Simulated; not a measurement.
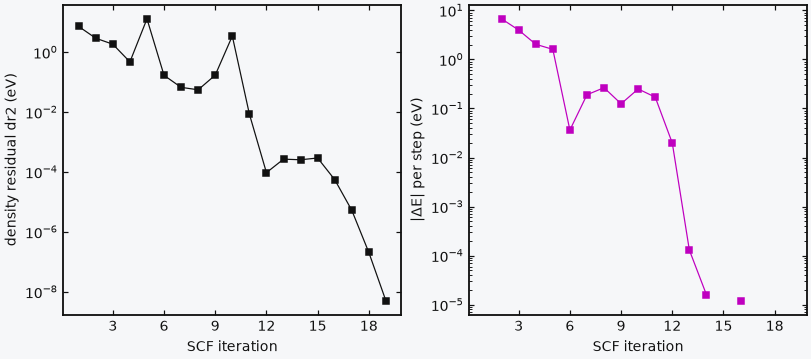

The plot shows the SCF iterations of a calculation: density residual dr2, step-to-step change of the Harris–Foulkes energy. Energy differences below 3 × 10⁻⁶ eV aren't drawn. dr2 is the charge part; the magnetisation has a residual of its own.

Program: an electronic-structure code.

```
crystal:
  lattice:
    - [-2.11240721, 2.11240721, 4.95889802]
    - [2.11240721, -2.11240721, 4.95889802]
    - [2.11240721, 2.11240721, -4.95889802]
  atoms:
    - { symbol: Eu, position: [0.00259522, 0.00259522, 0.0], spin: 7.0 }
    - { symbol: Rh, position: [0.65464475, 0.65464475, 0.0] }
    - { symbol: Si, position: [0.41406473, 0.41406473, 0.0] }
    - { symbol: Si, position: [0.26334815, 0.76334815, 0.5] }
    - { symbol: Si, position: [0.76334815, 0.26334815, 0.5] }
basis:
  ecutwfc: 420
kpoints:
  mp_grid: { grid: [6, 6, 6] }
hamiltonian:
  xc: pbe
scf:
  occupations: { method: gaussian, width: 0.1 }
  lower_state_search: "off"
output:
  forces: true
  stress: true
  eigenvalues: true
  populations: true
  hubbard: { sites: [{ species: Eu, l: f }] }
magnetization:
  spin_polarized: true
```

Command:
```bash
dft run input.yaml --threads 8 --pin off --max-ram 14336MiB --backend cpu --events-out ev --progress --plain --runs-dir out
```

Question: Did the calculation converge?

Answer: Converged, in 19 iterations. The residual falls unevenly and jumps up by a factor of two or more 4 times on the way down, most sharply at step 5 (by a factor of about 25). The program keeps the magnetisation out of the quasi-Newton mixer until iteration 8 and then restarts the mixer with it.

Cost: a run of the PBE single point behind this (5 atoms in its input) took 6 s of wall time on 8 threads of Arm Neoverse V2, with a peak memory of 0.55 GiB. The host was shared with other jobs. The program was a development build.
